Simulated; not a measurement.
**Run report: SnPd₃, band-structure calculation (part 1 of 2)**

System: SnPd₃ (Pm-3m, 4 atoms in the cell).
Method: DFT PBEsol, spin-orbit coupling, plane waves, PAW.

The structure derives from an entry of the Crystallography Open Database. It belongs to a series of runs on one base structure; here: spin-orbit coupling: bands, spin texture, Fermi surface. Figures and captions count atoms from 1; the log counts them from 0 in places.

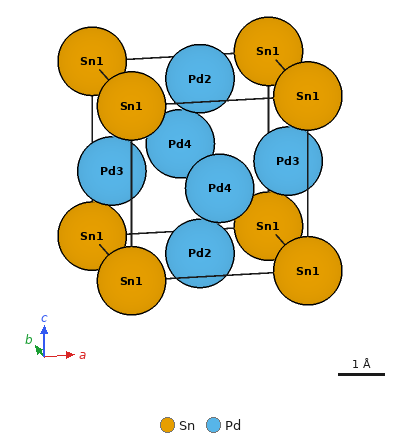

The structure as given in the input (spheres-only view of the cell of the calculation, seen slightly off an axis; atoms are numbered from 1 in the order of the input).

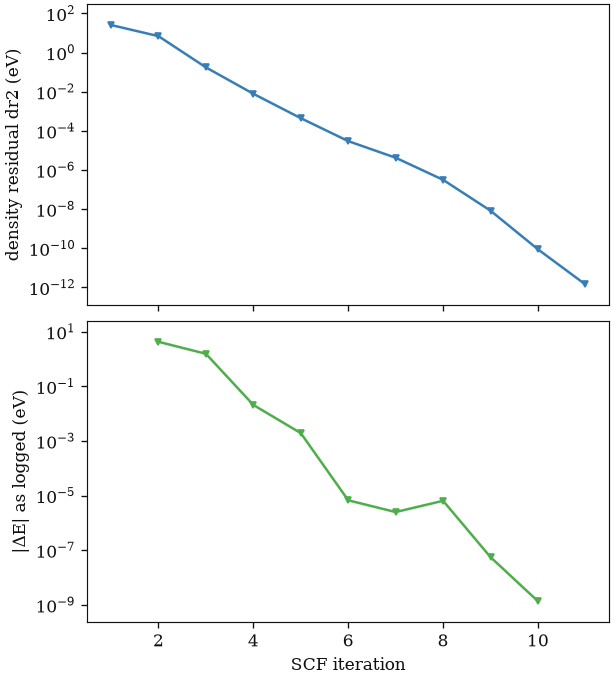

Convergence of the self-consistent field: density residual dr2 and size of the energy change against the SCF iteration. The residual falls at every step.

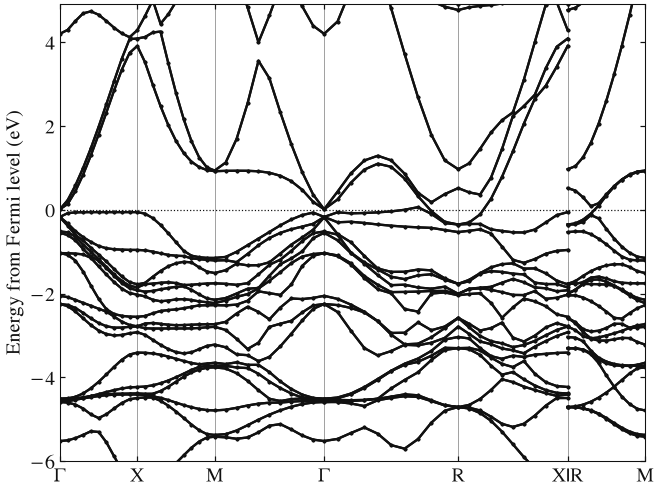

Band structure along Γ–X–M–Γ–R–X|R–M, with energies from the Fermi level. Bands cross the Fermi level: a metal at this level of theory.

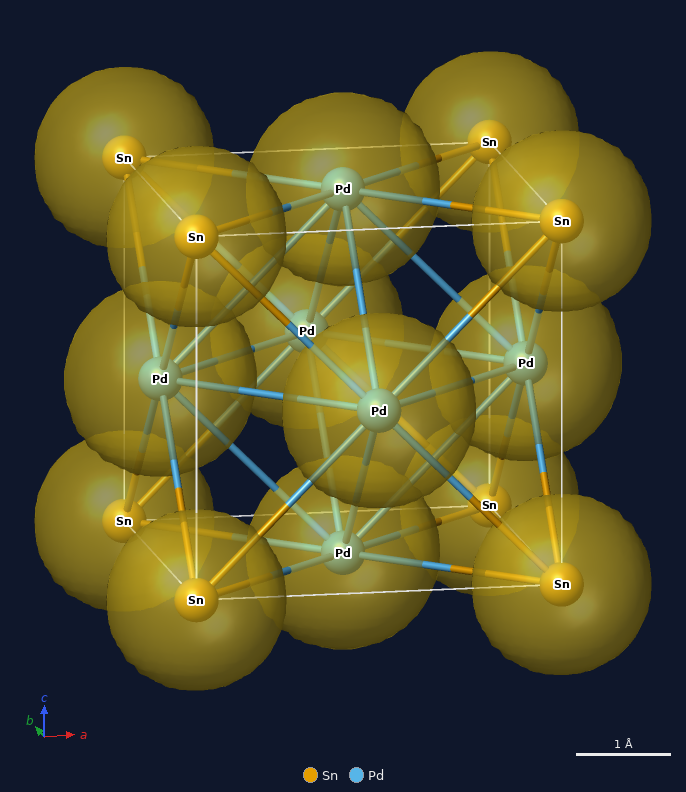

Isosurface of the valence charge density (pseudo) at 0.6 e/Å³ (yellow), seen slightly off an axis. Sticks mark near contacts. The outline is the cell set on symmetry axes. At this value the density breaks into separate islands; it holds about 80 % of the electrons treated as valence (semicore included). It is pinched off along the Sn–Pd (2.81 Å) and Pd–Pd (2.81 Å) contacts. On the grid the lowest density along these lines, outside the cores, is 0.29 e/Å³ (Sn–Pd, 2.81 Å) and 0.28 e/Å³ (Pd–Pd, 2.81 Å). In a PAW calculation such maps are meaningful between the atoms, not at the nuclei.

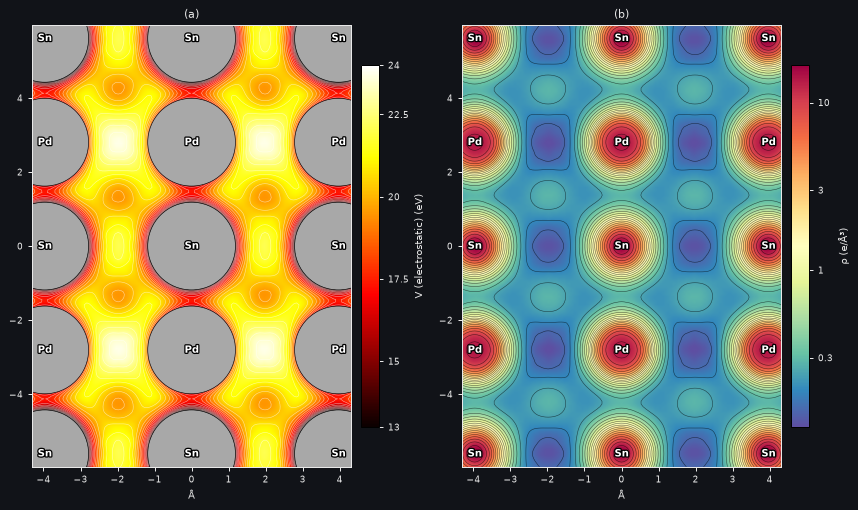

(a) electrostatic potential (local pseudopotential plus Hartree) felt by an electron; (b) valence charge density (pseudo) on the (110) plane of the conventional cell. Grey discs, where drawn, cover atomic cores. Sn–Pd (2.81 Å): ρ is about 0.29 e/Å³ halfway. Away from the nuclei the density in this plane falls to 0.12 e/Å³ at its lowest. Outside the cores the potential energy rises away from the atoms and is highest about 2.0 Å from the nearest atoms; outside the discs it spans about 10 eV, and its zero is arbitrary.

The input that produced these results follows, with the program's output.

**The input**
```yaml
crystal:
  lattice:
    - [3.9669993209, 0.0, 0.0]
    - [0.0, 3.9669993209, 0.0]
    - [0.0, 0.0, 3.9669993209]
  atoms:
    - { symbol: Sn, position: [0.0, 0.0, 0.0] }
    - { symbol: Pd, position: [0.5, 0.5, 0.0] }
    - { symbol: Pd, position: [0.0, 0.5, 0.5] }
    - { symbol: Pd, position: [0.5, 0.0, 0.5] }
basis:
  ecutwfc: 420
  ecutrho_ratio: 4
kpoints:
  mp_grid: { grid: [6, 6, 6] }
  band_path:
    path:
      - [[0.0, 0.0, 0.0], [0.0, 0.5, 0.0], [0.5, 0.5, 0.0], [0.0, 0.0, 0.0], [0.5, 0.5, 0.5], [0.0, 0.5, 0.0]]
      - [[0.5, 0.5, 0.5], [0.5, 0.5, 0.0]]
    npoints: 10
hamiltonian:
  xc: pbesol
scf:
  occupations: { method: gaussian, width: 0.05 }
output:
  forces: true
  stress: true
  eigenvalues: true
  populations: true
  eigenstates:
    nscf_kmesh: { grid: [10, 10, 10] }
    de_dk: true
    e_range: [-2.5, 2.5]
  write_density: true
  write_potential: true
  elf: true
  volumetric_format: npy
magnetization:
  noncollinear: true
  spin_orbit: true
```

Command:
```bash
dft run input.yaml --threads 8 --pin off --max-ram 15360MiB --backend cpu --events-out ev --progress --plain --runs-dir out
```

**The program's output**
```
Engine: dft, aarch64-unknown-linux-gnu
Pseudopotentials: kind: paw_fr
Pseudopotential: Sn, paw_fr, valence charge 14, recommended cutoff 420 eV (normal), Sn.paw#standard-fr
Pseudopotential: Pd, paw_fr, valence charge 18, recommended cutoff 420 eV (normal), Pd.paw#standard-fr
Functional definition: PBEsol
  exchange = pbesol_x
  correlation = pbesol_c
non-collinear run that drives no moment, with spin-orbit: no starting moment large enough to seed its density (crystal.atoms[].spin), no starting occupations that ask for one, no magnetisation constraint and no magnetic field, so the semilocal B_xc is pinned to zero
Crystal: 4 atoms, lattice volume = 62.429 Å³
Basis set: ecut = 420 eV, 1213 PW (Γ), exchange–correlation on 54×54×54 points (8 copies of the dense FFT grid, shifted against one another)
Bands: 82, of which v1, the nominal top of the filled ones, is band 68 counted from 1 (67 counted from 0)
Symmetry: 48 space group operations + 48 with time reversal
Magnetic group: BNS 221.93 (UNI 1595), of the structure as read, at distance tolerance 4.0e-5 Å
k-points: 20 of 216
Projection manifold: j_resolved (fully-relativistic pseudo-atomic orbitals)
Non-local potential: Sn, projectors of the file, l = 0: 2, l = 1: 4, l = 2: 4, l = 3: 4
Non-local potential: Pd, projectors of the file, l = 0: 2, l = 1: 4, l = 2: 4, l = 3: 2
PAW form: soft (Blöchl's): semilocal exchange-correlation on the pseudo side does not see the compensation charge
PAW frozen core: Sn, regenerated for the run's functional, and the local potential with it (the file was generated under x = pbe(κ = 0.804, μ = 0.2195149727645171), c = pbe(β = 0.06672455060314922))
PAW frozen core: Pd, regenerated for the run's functional, and the local potential with it (the file was generated under x = pbe(κ = 0.804, μ = 0.2195149727645171), c = pbe(β = 0.06672455060314922))
PAW one-centre angular grid: Sn, 590 points (default); XC on 64 Gauss nodes
PAW one-centre angular grid: Pd, 590 points (default); XC on 64 Gauss nodes
Initial density: superposition of atomic densities (chi_scale 0.1, normalization cell, long waves kept (reshape's long-wave potential 0.00 eV rms))
Initial wavefunctions: pseudopotential atomic-orbital guess
Functional: x = pbesol(κ = 0.804, μ = 0.12345679012345678), c = pbesol(β = 0.046)
```

Timing: the PBEsol single point with spin-orbit coupling behind this (4 atoms in its input) took 22 s of wall time on 8 threads of Arm Neoverse V2, with a peak memory of 1.1 GiB. The host was shared, and the program was a development build.
